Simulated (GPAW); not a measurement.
System: CdO.

Input

```
from ase.dft.bandgap import bandgap
from ase.io import read, write
from ase.units import Bohr, GPa
from gpaw import GPAW, PW
from gpaw.elf import elf_from_dft_calculation

atoms = read('POSCAR')

calc = GPAW(mode=PW(800),
            xc='PBE',
            kpts={'size': (10, 10, 10), 'gamma': True},
            occupations={'name': 'methfessel-paxton', 'order': 0, 'width': 0.017},
            nbands=18,
            convergence={'density': 1e-05, 'energy': 1e-05},
            maxiter=150,
            txt='gpaw.txt')
atoms.calc = calc
energy = atoms.get_potential_energy()
forces = atoms.get_forces()
stress = atoms.get_stress()
calc.write('gs.gpw')
write('result.traj', atoms)
print(f'Energy: {energy:.6f} eV')
print('Forces (eV/A):')
print(forces.round(4))
print('Stress (GPa):', (stress / GPa).round(3))
print('Fermi level:', round(calc.get_fermi_level(), 4), 'eV')
print(f'Gap: {bandgap(calc)[0]:.4f} eV, direct: {bandgap(calc, direct=True)[0]:.4f} eV')

# fields on the real-space grid
write('density.cube', atoms, data=calc.get_pseudo_density() * Bohr**3)
write('potential.cube', atoms, data=calc.get_electrostatic_potential())
write('elf.cube', atoms, data=elf_from_dft_calculation(calc).data)
```

Launched as:

```sh
OMP_NUM_THREADS=1 python run.py
```

Below, planes, directions and counts refer to the conventional cell (a = 4.70 Å, b = 4.70 Å, c = 4.70 Å, α = 90.00°, β = 90.00°, γ = 90.00°).

Space group Fm-3m; computed pressure about 6 GPa in this cell.

The calculation used GPAW Kohn-Sham DFT of a periodic cell, PBE, GPAW PAW data sets (gpaw-data 1.2.1) (GPAW).

Question: Predict the valence pseudo-density and electron localisation function between the atoms.

Answer: Cd–O (2.35 Å): ρ at the midpoint is about 0.36 e/Å³; the ELF is about 0.10 at the midpoint (no localised pair shows between them).

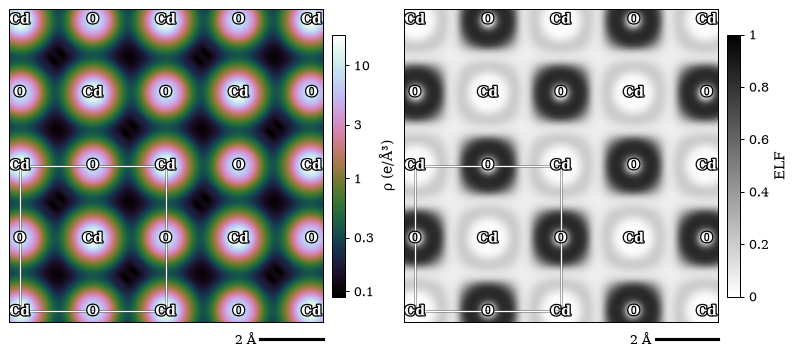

Computed valence pseudo-density and electron localisation function on the (001) plane of the conventional cell, in this order. 

Core electrons are frozen (PAW), and the valence fields are smoothed inside the atomic spheres.

Cost: the PBE single point behind this (2 atoms in its input) took 28 s of wall time on one thread of Arm Neoverse V1. The host was shared with other jobs.
